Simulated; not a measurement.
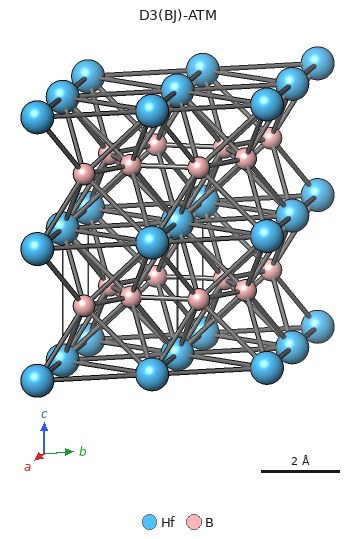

A crystal of HfB$_{2}$ (set up in P6/mmm), relaxed (cell and atoms) with several dispersion corrections. The picture shows the result with D3(BJ)-ATM. Style: ball-and-stick. Shown: the cell of the calculation, repeated 2 × 2 × 2 with one cell outlined, slightly off an axis.

Computed with an electronic-structure code: PBE, built-in PAW. (plane-wave cutoff 420 eV; k-point mesh 10 × 10 × 8; occupations fermi-dirac; smearing width 0.05 eV; no spin polarisation; cell and atoms relaxed; force threshold 0.01 eV/Å)

```
dispersion correction  volume (Å³/atom)  a (Å)  c (Å)
                   D4                 ?      ?      ?
           D3(BJ)-ATM             9.765  3.124  3.465
                 none             9.961  3.144  3.491
               D3(BJ)             9.725  3.121  3.460
```

### One row is withheld. What does the calculation give there?

With D4 the volume falls between D3(BJ) (9.725) and D3(BJ)-ATM (9.765). The calculation gives 9.731 Å³/atom (a = 3.127 Å, c = 3.448 Å). In order of volume: D3(BJ) < D4 < D3(BJ)-ATM < none; the spread is 2.4 %.

Whether another phase lies lower wasn't checked.

Cost: 4 timed runs behind this (inputs of 3 atoms) needed 3.3 to 5.5 s of wall time each, on 2 threads of Intel Xeon 6975P-C (Granite Rapids). Among them: PBE cell relaxation, 3.3 s; PBE+D4 cell relaxation, 4.3 s; PBE+D3(BJ) cell relaxation, 4.5 s. Each time covers all that its run computed. The hosts were shared, and the program was a development build.
